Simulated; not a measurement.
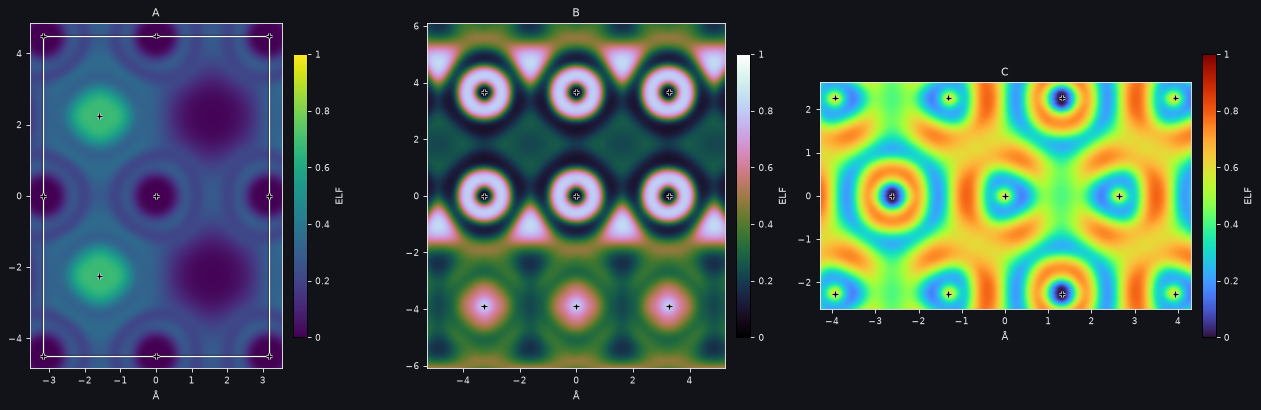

The electron localisation function of 3 systems, each on a plane through atoms (crosses mark nuclei in the plane).

Method: DFT, PBEsol, PAW with the program's default frozen-core files, scalar-relativistic.

System 1: In₂Pt, the (101) plane of the conventional cell. Space group Fm-3m.

```xyz
12
Lattice="6.3640 0.0000 0.0000 0.0000 6.3640 0.0000 0.0000 0.0000 6.3640" Properties=species:S:1:pos:R:3 pbc="T T T"
In    1.5910    1.5910    1.5910
In    4.7730    4.7730    1.5910
In    4.7730    1.5910    4.7730
In    1.5910    4.7730    4.7730
In    4.7730    1.5910    1.5910
In    1.5910    4.7730    1.5910
In    1.5910    1.5910    4.7730
In    4.7730    4.7730    4.7730
Pt    0.0000    0.0000    0.0000
Pt    3.1820    3.1820    0.0000
Pt    3.1820    0.0000    3.1820
Pt    0.0000    3.1820    3.1820
```

System 2: Zr₂Au, the (100) plane of the conventional cell. Space group I4/mmm; computed without spin polarisation.

```
CELL_PARAMETERS angstrom
3.27200 0.00000 0.00000
0.00000 3.27200 0.00000
0.00000 0.00000 11.50000
ATOMIC_POSITIONS crystal
Zr 0.00000 0.00000 0.34000
Zr 0.50000 0.50000 0.84000
Zr 0.50000 0.50000 0.16000
Zr 0.00000 0.00000 0.66000
Au 0.00000 0.00000 0.00000
Au 0.50000 0.50000 0.50000
```

System 3: Si₂W, the (110) plane of the conventional cell. Space group I4/mmm; computed pressure about −4 GPa in this cell.

```
Si W
1.0
     3.21200    0.00000    0.00000
     0.00000    3.21200    0.00000
     0.00000    0.00000    7.88000
Si W
4 2
Cartesian
  0.0000 0.0000 2.6240
  1.6060 1.6060 6.5640
  0.0000 0.0000 5.2560
  1.6060 1.6060 1.3160
  0.0000 0.0000 0.0000
  1.6060 1.6060 3.9400
```

Match each panel to its system.

Answer. Panel A is system 1, In₂Pt: the plane holds In and Pt. In–Pt (2.76 Å): the ELF is about 0.35 at the midpoint. Panel B is system 2, Zr₂Au: the plane holds Zr and Au. Au–Au (3.27 Å): the ELF is about 0.20 at the midpoint; no localised pair shows between them. Panel C is system 3, Si₂W: the plane holds Si and W. Si–W (2.62 Å): the ELF peaks at about 0.80 in the valence shell of Si, 0.9 Å from its nucleus, and is about 0.40 at the midpoint.

Time and hardware: 3 timed runs behind this (inputs of 3 atoms) took 22 to 84 s of wall time each, on one thread of Intel Xeon 6975P-C (Granite Rapids) or Intel Xeon Platinum 8259CL (Skylake/Cascade Lake). Launch command: `dft run input.yaml --threads 1 --pin off --max-ram 4096MiB --backend cpu --events-out ev --progress --plain --runs-dir out`. The hosts were shared, so the times are rough. The program was a development build.
